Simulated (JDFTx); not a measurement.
**Run report: Mo, single-point calculation**

- system: Mo (P-1, 1 atom in the cell)
- method: Kohn-Sham DFT of a periodic cell, PBEsol, PseudoDojo-SR-PBEsol-0.4.1-standard, no spin polarisation (JDFTx 1.7.0 (patched build))

The structure derives from a Materials Project entry. It belongs to a series of runs on one base structure; here: cell strained at random at fixed volume.

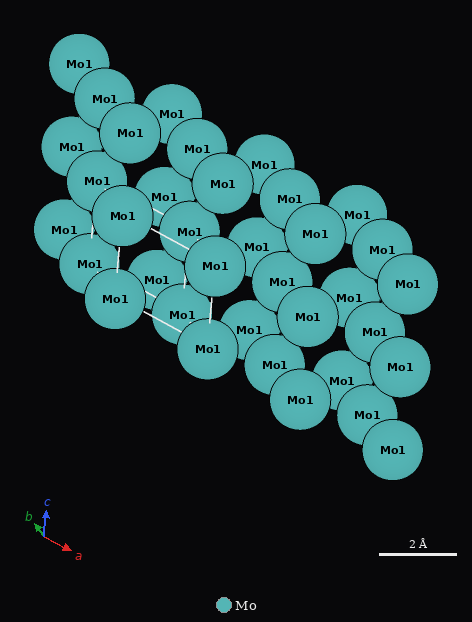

*The structure as given in the input (spheres-only view of the cell of the calculation, repeated 3 × 2 × 2, seen at an oblique angle; atoms are numbered from 1 in the order of the input). An atom can appear more than once, as a periodic image.*

Input:
```
lattice \
   -3.0129585461     3.0469679472     3.0360113151 \
    3.0071136232    -2.9159607939     2.9390116731 \
    2.9943390746     2.9371937566    -2.9031843555
coords-type Lattice
ion Mo    -0.0048930000    -0.0285050000    -0.0279780000 1

ion-species pseudo/Mo.upf
elec-cutoff 40
elec-ex-corr gga-PBEsol
kpoint-folding 12 12 12
elec-smearing Fermi 0.0018374661
elec-n-bands 13
electronic-SCF nIterations 100 energyDiffThreshold 1e-09
electronic-minimize nIterations 30 energyDiffThreshold 1e-7
converge-empty-states yes
forces-output-coords Cartesian

dump-name run.$VAR
dump End Ecomponents EigStats BandEigs Kpoints Forces Stress ElecDensity Dtot KEdensity
```

Hardware: 1 thread of AMD EPYC (Zen 3), 32 GiB of memory available, shared host.

Run as:
```bash
jdftx -c 1 -i Mo.in -o Mo.out
```

The program's output:
```
*************** JDFTx 1.7.0 (patched build) ***************

Input parsed successfully to the following command list (including defaults):
[... the input with its defaults ...]

---------- Setting up symmetries ----------

Found 2 point-group symmetries of the bravais lattice
Found 2 space-group symmetries with basis
Applied RMS atom displacement 0 bohrs to make symmetries exact.

---------- Initializing the Grid ----------
R =
[     -3.01296      3.04697      3.03601  ]
[      3.00711     -2.91596      2.93901  ]
[      2.99434      2.93719     -2.90318  ]
unit cell volume = 107.242
G =
[ -0.00977701    1.04073    1.04335  ]
[     1.0271 -0.0201354    1.05371  ]
[    1.02905    1.05303 -0.0220827  ]
Minimum fftbox size, Smin = [  32  32  32  ]
Chosen fftbox size, S = [  32  32  32  ]

---------- Exchange Correlation functional ----------
Initalized PBEsol GGA exchange.
Initalized PBEsol GGA correlation.

---------- Setting up pseudopotentials ----------
Width of ionic core gaussian charges (only for fluid interactions / plotting) set to 0

Reading pseudopotential file 'pseudo/Mo.upf':
  'Mo' pseudopotential, 'PBESOL' functional
  Generated using ONCVPSP code by D. R. Hamann
  14 valence electrons, 4 orbitals, 6 projectors, 1001 radial grid points, with lMax = 2
    4S    l: 0   occupation:  2.0   eigenvalue: -2.363064
    4P    l: 1   occupation:  6.0   eigenvalue: -1.413234
    4D    l: 2   occupation:  5.0   eigenvalue: -0.138516
    5S    l: 0   occupation:  1.0   eigenvalue: -0.151378
  Core radius for overlap checks: 1.35 bohrs.

Initialized 1 species with 1 total atoms.

Folded 1 k-points by 12x12x12 to 1728 k-points.

---------- Setting up k-points, bands, fillings ----------
Reduced to 868 k-points under symmetry.
Computing the number of bands and number of electrons
Calculating initial fillings.
nElectrons:  14.000000   nBands: 13   nStates: 868

----- Setting up reduced wavefunction bases (one per k-point) -----
average nbasis = 1295.864 , ideal nbasis = 1295.833

---------- Setting up ewald sum ----------
Optimum gaussian width for ewald sums = 1.871312 bohr.
Real space sum over 2197 unit cells with max indices [  6  6  6  ]
Reciprocal space sum over 2197 terms with max indices [  6  6  6  ]

---------- Allocating electronic variables ----------
Initializing wave functions:  linear combination of atomic orbitals
Note: number of bands (13) exceeds available atomic orbitals (10)
Mo pseudo-atom occupations:   s ( 2 2 )  p ( 6 )  d ( 4 )
	FillingsUpdate:  mu: +0.776402657  nElectrons: 14.000000
LCAOMinimize: Iter:   0  F: -68.4828284228084954  |grad|_K:  7.586e-05  alpha:  1.000e+00
	FillingsUpdate:  mu: +0.773613018  nElectrons: 14.000000
LCAOMinimize: Iter:   1  F: -68.4831105018896267  |grad|_K:  3.322e-06  alpha:  6.703e-01  linmin: -5.919e-04  cgtest: -1.237e-04
	FillingsUpdate:  mu: +0.773634117  nElectrons: 14.000000
LCAOMinimize: Iter:   2  F: -68.4831112692224337  |grad|_K:  2.378e-07  alpha:  9.485e-01  linmin:  8.490e-03  cgtest: -2.587e-02
	FillingsUpdate:  mu: +0.773633582  nElectrons: 14.000000
LCAOMinimize: Iter:   3  F: -68.4831112723189221  |grad|_K:  8.777e-09  alpha:  7.486e-01  linmin:  6.661e-04  cgtest:  6.887e-02
LCAOMinimize: Encountered beta<0, resetting CG.
LCAOMinimize: Converged (|Delta F|<1.000000e-06 for 2 iters).

-------- Electronic minimization -----------
Will mix electronic density at each iteration.
	FillingsUpdate:  mu: +0.773633582  nElectrons: 14.000000
	FillingsUpdate:  mu: +0.765853266  nElectrons: 14.000000
SCF: Cycle:  0   F: -68.502881199934180   dF: -1.977e-02   |Residual|: 2.088e-02   |deigs|: 4.289e-01
	FillingsUpdate:  mu: +0.764706759  nElectrons: 14.000000
SCF: Cycle:  1   F: -68.503045198563100   dF: -1.640e-04   |Residual|: 1.075e-02   |deigs|: 8.981e-03
	FillingsUpdate:  mu: +0.763932693  nElectrons: 14.000000
SCF: Cycle:  2   F: -68.503054524661025   dF: -9.326e-06   |Residual|: 7.040e-04   |deigs|: 1.406e-03
	FillingsUpdate:  mu: +0.763977952  nElectrons: 14.000000
SCF: Cycle:  3   F: -68.503055020631024   dF: -4.960e-07   |Residual|: 3.296e-04   |deigs|: 3.613e-04
	FillingsUpdate:  mu: +0.763987130  nElectrons: 14.000000
SCF: Cycle:  4   F: -68.503055099444651   dF: -7.881e-08   |Residual|: 6.088e-05   |deigs|: 2.400e-04
	FillingsUpdate:  mu: +0.763984204  nElectrons: 14.000000
SCF: Cycle:  5   F: -68.503055115596680   dF: -1.615e-08   |Residual|: 1.680e-05   |deigs|: 2.216e-04
	FillingsUpdate:  mu: +0.763982715  nElectrons: 14.000000
SCF: Cycle:  6   F: -68.503055119044419   dF: -3.448e-09   |Residual|: 7.707e-06   |deigs|: 2.380e-04
	FillingsUpdate:  mu: +0.763983751  nElectrons: 14.000000
SCF: Cycle:  7   F: -68.503055119882674   dF: -8.383e-10   |Residual|: 4.783e-06   |deigs|: 2.550e-04
	FillingsUpdate:  mu: +0.763983292  nElectrons: 14.000000
SCF: Cycle:  8   F: -68.503055120112720   dF: -2.300e-10   |Residual|: 2.170e-06   |deigs|: 3.142e-04
SCF: Converged (|Delta E|<1.000000e-09 for 2 iters).

Setting wave functions to eigenvectors of Hamiltonian
Converging empty states (this may take a while): |deigs|: 1.405e-03

# Stress tensor in Cartesian coordinates [Eh/a0^3]:
[  0.000489087  2.72988e-05  4.13724e-05  ]
[  2.72988e-05  0.000235662  0.000104973  ]
[  4.13724e-05  0.000104973  0.000205072  ]

# Ionic positions in lattice coordinates:
ion Mo  -0.004893000000000  -0.028505000000000  -0.027978000000000 1

# Forces in Cartesian coordinates:
force Mo   0.000000000000000   0.000000000000000   0.000000000000000 1

# Energy components:
   Eewald =      -59.5735689606367771
       EH =        8.9818480641595109
     Eloc =      -40.2060844980512400
      Enl =        8.5748895943396235
      Exc =      -10.2337556612391793
 Exc_core =        1.7727669110233411
       KE =       22.1809401554011743
-------------------------------------
     Etot =      -68.5029643950035592
       TS =        0.0000907251091644
-------------------------------------
        F =      -68.5030551201127196

IonicMinimize: Iter:   0  F: -68.503055120112720  |grad|_K:  0.000e+00
IonicMinimize: Converged (|grad|_K<1.000000e-04).

#--- Lowdin population analysis ---
# oxidation-state Mo +0.074

Dumping 'run.eigStats' ...
	eMin: -1.483680 at state 0 ( [ +0.000000 +0.000000 +0.000000 ] spin 0 )
	HOMO: +0.763890 at state 337 ( [ +0.166667 -0.250000 -0.083333 ] spin 0 )
	mu  : +0.763983
	LUMO: +0.765369 at state 551 ( [ +0.333333 +0.250000 -0.250000 ] spin 0 )
	eMax: +1.531513 at state 602 ( [ +0.333333 -0.333333 +0.000000 ] spin 0 )
	HOMO-LUMO gap: +0.001479
	Optical gap  : +0.015094 at state 216 ( [ +0.083333 -0.083333 -0.166667 ] spin 0 )
Done!
```

Results in brief:

```tsv
quantity	value
outcome	converged
space group (tolerance 0.01 Å)	P-1 (2)
electrons treated	14
free energy	−1864.0631 eV
Fermi energy	20.789 eV
gap on the k-point mesh	none (metallic)
pressure	−9.12 GPa
largest force (length of the vector)	under 0.001 eV/Å
wall time	8.4 min
peak memory	0.6 GiB
```
